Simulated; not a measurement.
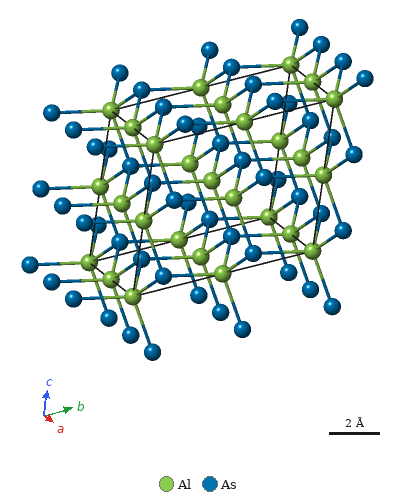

Starting frame of a dynamics run of a 16-atom cell of AlAs (set up in F-43m). The picture is a ball-and-stick view of the reduced simulation cell, seen slightly off an axis. Bonds to atoms that aren't drawn are left out. Lengths and directions refer to the drawn axes.

Theory: DFT PBE, scalar-relativistic, plane waves, PAW.

Input
```yaml
crystal:
  lattice:
    - [5.6796067827, 0.0, 5.6796067827]
    - [0.0, -5.6796067827, 5.6796067827]
    - [5.6796067827, -5.6796067827, 0.0]
  atoms:
    - { symbol: Al, position: [0.0, 0.0, 0.5] }
    - { symbol: Al, position: [0.0, 0.5, 0.5] }
    - { symbol: Al, position: [0.5, 0.0, 0.5] }
    - { symbol: Al, position: [0.5, 0.5, 0.5] }
    - { symbol: Al, position: [0.0, 0.0, 0.0] }
    - { symbol: Al, position: [0.0, 0.5, 0.0] }
    - { symbol: Al, position: [0.5, 0.0, 0.0] }
    - { symbol: Al, position: [0.5, 0.5, 0.0] }
    - { symbol: As, position: [0.125, 0.625, 0.125] }
    - { symbol: As, position: [0.125, 0.125, 0.125] }
    - { symbol: As, position: [0.625, 0.625, 0.125] }
    - { symbol: As, position: [0.625, 0.125, 0.125] }
    - { symbol: As, position: [0.125, 0.625, 0.625] }
    - { symbol: As, position: [0.125, 0.125, 0.625] }
    - { symbol: As, position: [0.625, 0.625, 0.625] }
    - { symbol: As, position: [0.625, 0.125, 0.625] }
basis:
  ecutwfc: 420
kpoints:
  mp_grid: { grid: [2, 2, 2], shift: [0.5, 0.5, 0.5] }
hamiltonian:
  xc: pbe
scf:
  occupations: { method: fermi_dirac, width: 0.0388 }
  lower_state_search: "off"
  convergence: { dr2_threshold: 1.0e-07 }
output:
  forces: true
  stress: true
md:
  timestep: 6.0
  n_steps: 41
  ensemble: nvt_nose_hoover
  temperature: 450.0
  initial_velocities: maxwell_boltzmann
  seed: 89919
```

Launched with:
```bash
dft run input.yaml --threads 4 --pin off --max-ram 5120MiB --backend cpu --events-out ev --progress --plain --runs-dir out
```

Q: Predict how the run goes.

A: Over the second half the temperature averages 344 K (spread ±94 K). The potential energy in the second half lies on average 40.8 meV per atom above the first frame. The mean pressure there is 2.4 GPa. Root-mean-square distances from the starting positions over the second half, with the common drift of all atoms taken out: Al 0.14 Å, As 0.11 Å. That is small against the typical shortest distance between atoms in the first frame, about 2.5 Å: the atoms vibrate about their sites and the arrangement holds. The conserved quantity stays between 0 and 1.9 meV per atom of its start. A straight-line fit has a slope that amounts to +0.74 meV per atom over 246 fs (2.1 % of the mean kinetic energy), and the ripple about it is 3.1 % of the kinetic energy's fluctuation. That is tolerable for a short run, though not tight (an offset or drift over 2 % of the kinetic energy, or a ripple over 7 %). The time step of 6 fs is long for the fastest vibrations here (lightest element aluminium).

Along the run (each row but the first and the last is the mean over the interval that it begins):

```tsv
time (fs)	potential energy (meV/atom)	T (K)	p (GPa)
0.0	0.0	450	2.1
30.0	22.2	289	2.2
60.0	41.3	174	2.2
90.0	32.8	294	2.0
120.0	45.5	229	2.2
150.0	40.0	318	2.3
180.0	37.0	380	2.4
210.0	48.3	335	2.6
240.0	36.5	458	2.4
```

The paths of the atoms, magnified 3 times:

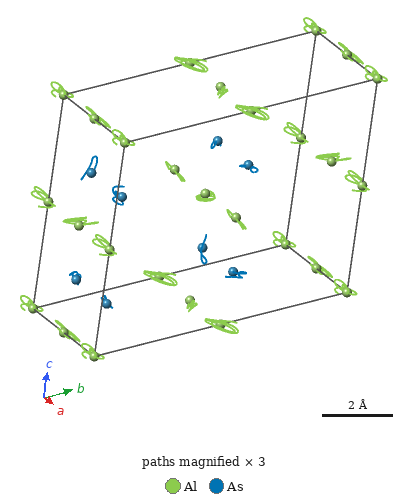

Cost: 75 s on 4 threads of Intel(R) Xeon(R) 6975P-C (Granite Rapids) (shared host), peak memory 0.98 GiB.
